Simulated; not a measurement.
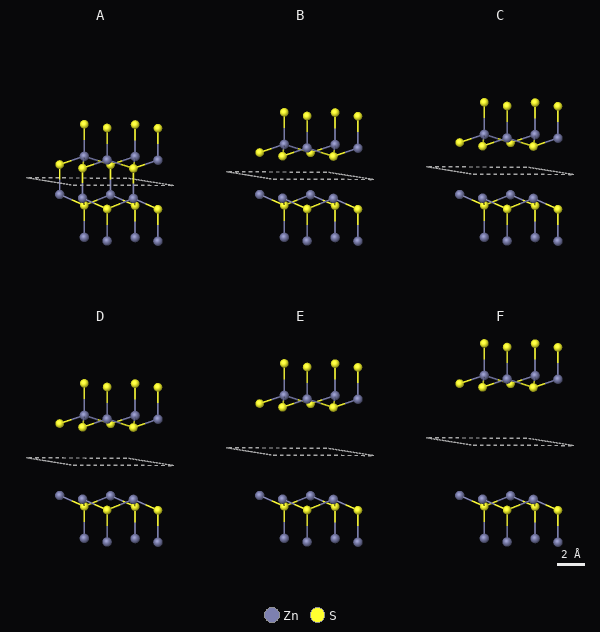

Frames of a one-coordinate scan of a crystal of ZnS (P6_3mc). A ball-and-stick model of the layers on both sides of the dashed plane, seen from the side, nearly along that plane.

These are results of DFT PBE, scalar-relativistic, plane waves, PAW, not measurements. (plane-wave cutoff 420 eV; k-point mesh 8 × 8 × 3; occupations gaussian; smearing width 0.05 eV; no spin polarisation). Energies (free energies at the smearing named) are counted from the cell as listed in its source, which wasn't relaxed.

Question: What is being scanned?

Answer: The crystal is pulled apart rigidly along the normal of the (0 0 1) plane of the conventional cell, at a cut between a plane of Zn below and one of S above, 2.40 Å apart. In the frames the opening is −0.15 Å (A), 0.75 Å (B), 1.50 Å (C), 3.00 Å (D), 4.50 Å (E), 6.00 Å (F). One cut stands in each cell, which starts 12.5 Å high; nothing is relaxed, and the dashed outline marks the cut. Their energies are 0.093 J/m², 0.751 J/m², 1.508 J/m², 2.103 J/m², 2.235 J/m², 2.291 J/m².

Run times: 12 of the runs behind this (PBE single point; inputs of 8 atoms) took 9.8 to 25 s of wall time each (median 11 s), on 2 threads of Arm Neoverse V1. The hosts were shared with other jobs. The program was a development build.
